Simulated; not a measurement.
# Ti: a changed input and its effect

System: Ti (I4/mmm, 1 atom in the cell).
Method of the first run: DFT LDA, scalar-relativistic, plane waves, PAW, no spin polarisation.

The structure derives from an entry of the Crystallography Open Database. Text and figures count atoms from 1; the logs count them from 0 in places.

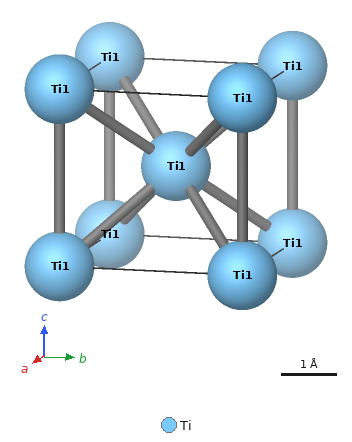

Figure 1. The input geometry (ball-and-stick view of the cell 2 times as large as that of the calculation, set on its symmetry axes, seen slightly off an axis; atoms are numbered from 1 in the order of the input).

## Input file, the first run
```yaml
crystal:
  lattice:
    - [-1.7271525, 1.7271525, 1.641]
    - [1.7271525, -1.7271525, 1.641]
    - [1.7271525, 1.7271525, -1.641]
  atoms:
    - { symbol: Ti, position: [0.0, 0.0, 0.0] }
basis:
  ecutwfc: 420
kpoints:
  mp_grid: { grid: [20, 20, 20] }
hamiltonian:
  xc: lda
scf:
  occupations: { method: gaussian, width: 0.15 }
output:
  forces: true
  stress: true
  eigenvalues: true
```

Command:
```bash
dft run input.yaml --threads 1 --pin off --max-ram 2560MiB --backend cpu --events-out ev --progress --plain --runs-dir out
```

Hardware: 1 thread of Intel Xeon (Sapphire Rapids), 192 GiB of memory available, shared host.

## Output, shortened to warnings, some set-up lines, iterations and results (the first run)
```
Basis set: ecut = 420 eV, 373 PW (Γ)
Symmetry: 16 space group operations
k-points: 641 of 8000
Initial density: superposition of atomic densities (neutral atoms: chi_scale 0, normalization atom), corrected by the library's trained network
[...]
SCF iter   1: F=—  HF=-2449.989045 eV  |F-HF|=—  |Δ(HF+E_count)|=         —  Δρ=5.26e-3  dr2=3.82e-3  ethr=1.77e-3  ⟨swp⟩=4.7  Hψ=34848  notcnv=0
SCF iter   2: F=—  HF=-2449.988390 eV  |F-HF|=—  |Δ(HF+E_count)|=   6.54e-4  Δρ=2.80e-3  dr2=7.32e-4  ethr=3.18e-5  ⟨swp⟩=1.0  Hψ=11538  notcnv=0
SCF iter   3: F=—  HF=-2449.988425 eV  |F-HF|=—  |Δ(HF+E_count)|=   3.47e-5  Δρ=1.24e-3  dr2=3.46e-4  ethr=6.10e-6  ⟨swp⟩=2.2  Hψ=10221  notcnv=0
SCF iter   4: F=—  HF=-2449.988325 eV  |F-HF|=—  |Δ(HF+E_count)|=   1.00e-4  Δρ=1.10e-4  dr2=6.57e-7  ethr=2.88e-6  ⟨swp⟩=2.3  Hψ=8873  notcnv=0
SCF iter   5: F=—  HF=-2449.988324 eV  |F-HF|=—  |Δ(HF+E_count)|=   5.48e-7  Δρ=2.43e-5  dr2=1.22e-7  ethr=5.47e-9  ⟨swp⟩=2.2  Hψ=10307  notcnv=0
SCF iter   6: F=-2449.988324 eV  HF=-2449.988324 eV  |F-HF|=1.00e-11  |Δ(HF+E_count)|=   3.53e-8  Δρ=8.70e-7  dr2=4.30e-11  ethr=8.33e-10  ⟨swp⟩=4.4  Hψ=22947  notcnv=0
SCF 1 converged in 6 iterations: F = -2449.988324 eV  dr2 = 4.30e-11
SCF converged after 6 iterations
Free energy (F): -2449.988324 eV
Harris-Foulkes:  -2449.988324 eV  (|F-HF|=1.00e-11)
Internal energy: -2449.957215 eV  (E = F + TS)
E sigma→0 (E₀):  -2449.972769 eV
Entropy (-TS):   -0.031109 eV (-31.109 meV/atom)
Fermi energy:    11.065178 eV
--- Per-component energies (eV) ---
  E_band       = -180.409051
  E_kinetic    = 269.430728
  E_local      = -882.885683  (includes V_loc(G=0)·N_el)
  E_nonlocal   = 12.260961
  E_hartree    = 355.930243
  E_xc         = -95.306406
  E_vxc        = -119.865844  (∫ρ·V_xc dr)
  E_paw        = -998.712644  (= ΣΔE_a)
  E_vpaw       = -171.209628  (= ΣTr[D̂ρ^β])
  E_aug_tail   = 0.000099  (compensation charges beyond the density's cutoff)
  E_ewald      = -1111.000464
  E_core_change = 0.325950  (= ΣΔE_core)
  E_smearing   = -0.031109  (= −TS)
  E_closure    = -0.000000  (closes the sum)
  Σ components = -2449.988324   (vs F -2449.988324, Δ=0.00e0)
--- Forces (eV/Å), atoms counted from 1 ---
  atom   1  Ti    -0.00000000    -0.00000000     0.00000000
  max |Σ_I F_I| component: 2.70e-32 eV/Å
--- Stress (GPa, compression-positive) ---
      -17.007639      -0.000000      -0.000000
       -0.000000     -17.007639       0.000000
       -0.000000       0.000000     -18.557527
  P = ⅓ Tr σ = -17.5243 GPa (-175.243 kbar)
```

For the second run the input was changed thus:
```diff
+  xc_grid: 3
+  dispersion: d3bjatm
```

How does the second run compare with the first run?

The total energies belong to different models, so their difference says nothing on which is more stable or more accurate. The pressure goes from −17.52 to −21.32 GPa. The number of SCF iterations is the same.

## Output, shortened to warnings, some set-up lines, iterations and results (the second run)
```
Warning: the engine holds no damping parameters fitted to this dispersion correction and functional, so the run takes those fitted to pbe (hamiltonian.dispersion, under Limitations)
Basis set: ecut = 420 eV, 373 PW (Γ), exchange–correlation on 60×60×60 points (27 copies of the dense FFT grid, shifted against one another)
Symmetry: 16 space group operations
k-points: 641 of 8000
Initial density: superposition of atomic densities (neutral atoms: chi_scale 0, normalization atom), corrected by the library's trained network
[...]
SCF iter   1: F=—  HF=-2450.476123 eV  |F-HF|=—  |Δ(HF+E_count)|=         —  Δρ=5.26e-3  dr2=3.82e-3  ethr=1.77e-3  ⟨swp⟩=4.7  Hψ=34848  notcnv=0
SCF iter   2: F=—  HF=-2450.475468 eV  |F-HF|=—  |Δ(HF+E_count)|=   6.55e-4  Δρ=2.80e-3  dr2=7.32e-4  ethr=3.18e-5  ⟨swp⟩=1.0  Hψ=11538  notcnv=0
SCF iter   3: F=—  HF=-2450.475503 eV  |F-HF|=—  |Δ(HF+E_count)|=   3.46e-5  Δρ=1.24e-3  dr2=3.46e-4  ethr=6.10e-6  ⟨swp⟩=2.2  Hψ=10221  notcnv=0
SCF iter   4: F=—  HF=-2450.475403 eV  |F-HF|=—  |Δ(HF+E_count)|=   1.00e-4  Δρ=1.10e-4  dr2=6.57e-7  ethr=2.88e-6  ⟨swp⟩=2.3  Hψ=8873  notcnv=0
SCF iter   5: F=—  HF=-2450.475402 eV  |F-HF|=—  |Δ(HF+E_count)|=   5.04e-7  Δρ=2.43e-5  dr2=1.22e-7  ethr=5.47e-9  ⟨swp⟩=2.2  Hψ=10308  notcnv=0
SCF iter   6: F=-2450.475402 eV  HF=-2450.475402 eV  |F-HF|=1.05e-11  |Δ(HF+E_count)|=   3.53e-8  Δρ=8.69e-7  dr2=4.27e-11  ethr=8.33e-10  ⟨swp⟩=4.4  Hψ=22956  notcnv=0
SCF 1 converged in 6 iterations: F = -2450.475402 eV  dr2 = 4.27e-11
SCF converged after 6 iterations
Free energy (F): -2450.475402 eV
Harris-Foulkes:  -2450.475402 eV  (|F-HF|=1.05e-11)
Internal energy: -2450.444293 eV  (E = F + TS)
E sigma→0 (E₀):  -2450.459847 eV
Entropy (-TS):   -0.031109 eV (-31.109 meV/atom)
Fermi energy:    11.065178 eV
--- Per-component energies (eV) ---
  E_band       = -180.409051
  E_kinetic    = 269.430728
  E_local      = -882.885682  (includes V_loc(G=0)·N_el)
  E_nonlocal   = 12.260961
  E_hartree    = 355.930242
  E_xc         = -95.306406
  E_vxc        = -119.865844  (∫ρ·V_xc dr)
  E_paw        = -998.712643  (= ΣΔE_a)
  E_vpaw       = -171.209627  (= ΣTr[D̂ρ^β])
  E_aug_tail   = 0.000099  (compensation charges beyond the density's cutoff)
  E_ewald      = -1111.000464
  E_disp       = -0.487078  (pairwise vdW)
  E_core_change = 0.325950  (= ΣΔE_core)
  E_smearing   = -0.031109  (= −TS)
  E_closure    = 0.000000  (closes the sum)
  Σ components = -2450.475402   (vs F -2450.475402, Δ=0.00e0)
--- Forces (eV/Å), atoms counted from 1 ---
  atom   1  Ti     0.00000000     0.00000000     0.00000000
  max |Σ_I F_I| component: 4.31e-32 eV/Å
--- Stress (GPa, compression-positive) ---
      -20.787608      -0.000000       0.000000
       -0.000000     -20.787608       0.000000
       -0.000000       0.000000     -22.370696
  P = ⅓ Tr σ = -21.3153 GPa (-213.153 kbar)
```

## The two runs side by side

| quantity | the first run | the second run |
| --- | --- | --- |
| outcome | converged | converged |
| free energy per atom (eV) | −2449.9883 | −2450.4754 |
| energy per atom, smearing taken to zero (eV) | −2449.9728 | −2450.4598 |
| gap on the mesh (eV) | 0.00 | 0.00 |
| pressure (GPa) | −17.52 | −21.32 |
| largest force (eV/Å) | 0.000 | 0.000 |
| SCF iterations | 6 | 6 |
| irreducible k-points | 641 | 641 |
| plane waves at Γ | 373 | 373 |
| wall time (shared host) | 6.4 s | 5.1 s |

For the first run: The cell is under a tension of 17.5 GPa at this level, so it is not at its volume of zero pressure. For the second run: Warnings: the dispersion correction has no parameters fitted for this combination and takes those fitted for PBE. The cell is under a tension of 21 GPa at this level, so it is not at its volume of zero pressure.
